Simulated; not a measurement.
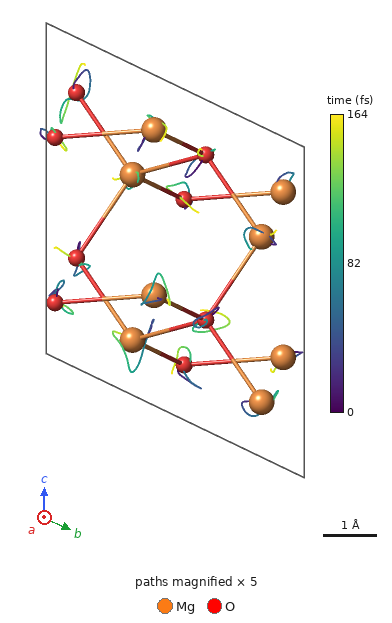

First-principles dynamics of a 16-atom cell of MgO (set up in P6_3mc), 164 fs long. Lines trace each atom's path, coloured by time; spheres stand at the starting positions. The excursions are magnified 5 times. Seen along the a axis in the simulation cell.

Method: DFT PBE, scalar-relativistic, plane waves, PAW. Set-up: plane-wave cutoff 420 eV; k-point mesh 2 × 2 × 2; Fermi-Dirac smearing 0.02 eV; Langevin thermostat (NVT); set temperature 200 K; time step 2 fs; friction 0.005 per fs.

**Describe the motion.**

Root-mean-square distances from the starting positions over the second half, with the common drift of all atoms taken out: Mg 0.07 Å, O 0.06 Å. That is small against the typical shortest distance between atoms in the first frame, about 2.0 Å: the atoms vibrate about their sites and the arrangement holds.

The run took of the order of 4 core-minutes on a shared host.
